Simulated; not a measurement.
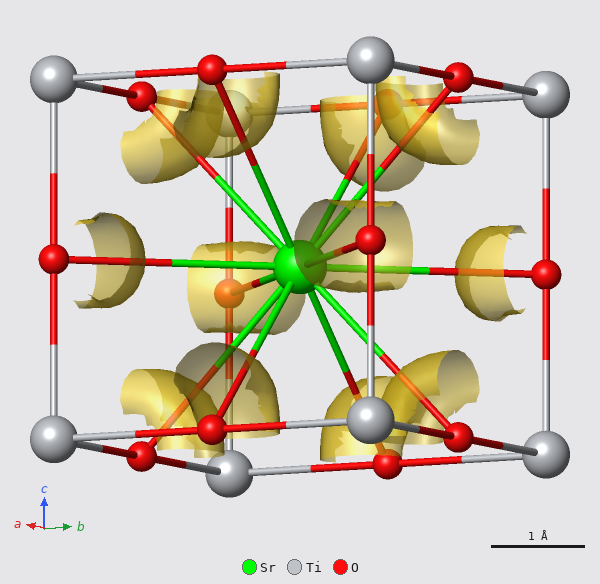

The picture shows: SrTiO3. Where the hole sits when 0.2 electron is taken from the 5-atom cell of the calculation (uniform compensating background, atoms fixed); the change of density for each carrier, counted positive where the carrier is: yellow surfaces at +0.03, none at −0.03 1/Å³, in the conventional cell seen at an oblique angle (the regions close to the nuclei are left out). Cores are masked to 1.0 Å (Sr), 1.0 Å (Ti) and 0.6 Å (O).

Space group Pm-3m; the calculation finds a residual pressure of about 4 GPa at this fixed cell.

Level of theory: DFT PBE, scalar-relativistic, plane waves, PAW.

The plotted fields are those of the smooth pseudo-waves, so they aren't physical inside the PAW spheres.

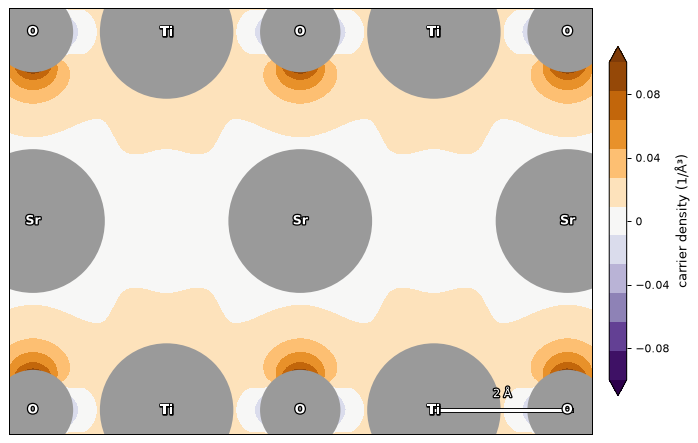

The same field as a map on the (011̄) plane of the conventional cell, with grey discs over the atomic cores.

Describe the change of density.

Answer. Summed over atomic cells sized by the Bader volumes, the hole divides as O about 75 %, Sr about 15 % and Ti about 10 %; the most favoured element is O, which fills 60 % of the volume. Over the whole cell, outside the cores, it is densest at the edge of the masked core of O. The counter-flow of charge adds up to under 0.1 e for each carrier. These are shares of the net change, screening included; the states that take the carrier can be more concentrated.

Run times: 26 s (hole) and 30 s (base cell), on 2 threads of Intel(R) Xeon(R) Platinum 8259CL CPU @ 2.50GHz (Skylake/Cascade Lake), on a shared host.
